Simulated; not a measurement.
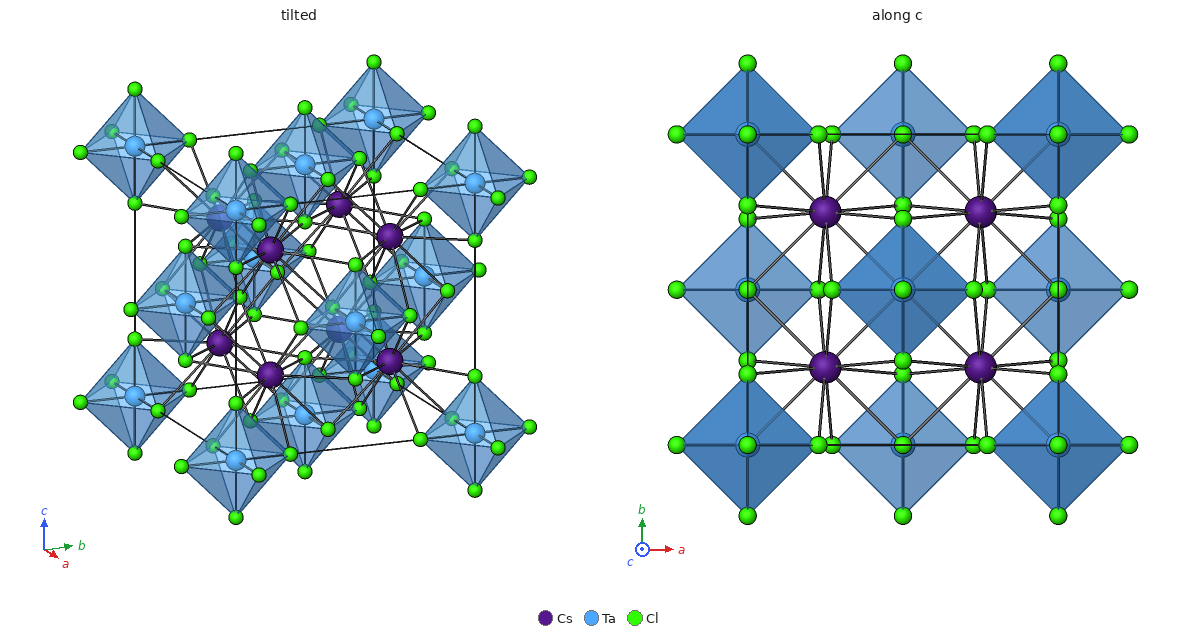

Structure drawing (polyhedral), viewed slightly off an axis and along the c axis. The conventional unit cell is outlined; an atom on or near a face, edge or corner is repeated at each equivalent position. Some neighbours outside the box are added.

The composition is Cs2TaCl6.

How is Ta coordinated?

Six Cl in an octahedral arrangement.

How many neighbours does Cl have, and of what kind?

Each Cl has four Cs and one Ta in a distorted square pyramidal arrangement.

How do the bonded atoms link up through the crystal?

With all bonds counted the structure is a three-dimensional framework. Leaving out the bonds to Cs, what remains is separate TaCl6 groups.

What polyhedra appear, and what do they share?

The polyhedra are TaCl6 octahedra; they share no atoms with one another.

It goes back to a measured structure from the Crystallography Open Database. The final geometry of a relaxation with DFT PBE, scalar-relativistic, plane waves, PAW is shown.

Run time: the PBE cell relaxation behind this (9 atoms in its input) took 48 s (wall time) on 2 threads of Arm Neoverse V1. Launch command: `dft run input.yaml --threads 2 --pin off --max-ram 5120MiB --backend cpu --events-out ev --progress --plain --runs-dir out`. The host was shared with other jobs. The program was a development build.
